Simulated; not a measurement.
Structure data:

```
In Ga As
1.0
     4.17541    0.00000    0.00000
     0.00000    4.17541    0.00000
     0.00000    0.00000    5.83750
In Ga As
1 1 2
Cartesian
  2.0877 2.0877 2.9187
  0.0000 0.0000 0.0000
  0.0000 2.0877 1.3413
  2.0877 0.0000 4.4962
```

> Interpret the file: composition, symmetry and coordination.

The formula is InGaAs2. The atoms follow space group P-4m2 (No. 115); the Bravais lattice is primitive tetragonal. It has 4 atoms to the cell (1 In, 1 Ga, 2 As). The polyhedra are GaAs4 tetrahedra and InAs4 tetrahedra; they share corners. Each In atom has four As in a tetrahedral arrangement at 2.62 Å around it. Ga is coordinated by four As in a tetrahedral arrangement at 2.48 Å. Each As atom has two In and two Ga in a tetrahedral arrangement (2.62 Å to In, 2.48 Å to Ga) around it. The bonds build a three-dimensional framework.

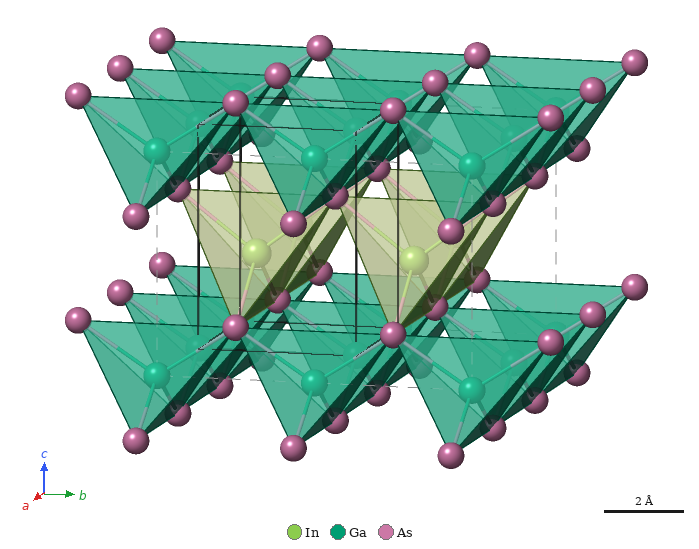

The figure gives a polyhedral picture of the atoms, viewed slightly off an axis. A 2×2×1 array of cells is drawn; the conventional unit cell has the solid edges. Some neighbours outside the box are added.

The structure was taken from a structure listed in the Materials Project. This is the structure after a relaxation with DFT, PBEsol, plane waves, PAW.

The PBEsol relaxation behind this (8 atoms in its input) took 78 s of wall time on 2 threads of Intel Xeon at 2.7 GHz, with a peak memory of 0.62 GiB. Launch command: `dft run input.yaml --threads 2 --pin off --max-ram 2211MiB --backend cpu --events-out ev --progress --plain --runs-dir out`. The host was shared with other jobs. The program was a development build.
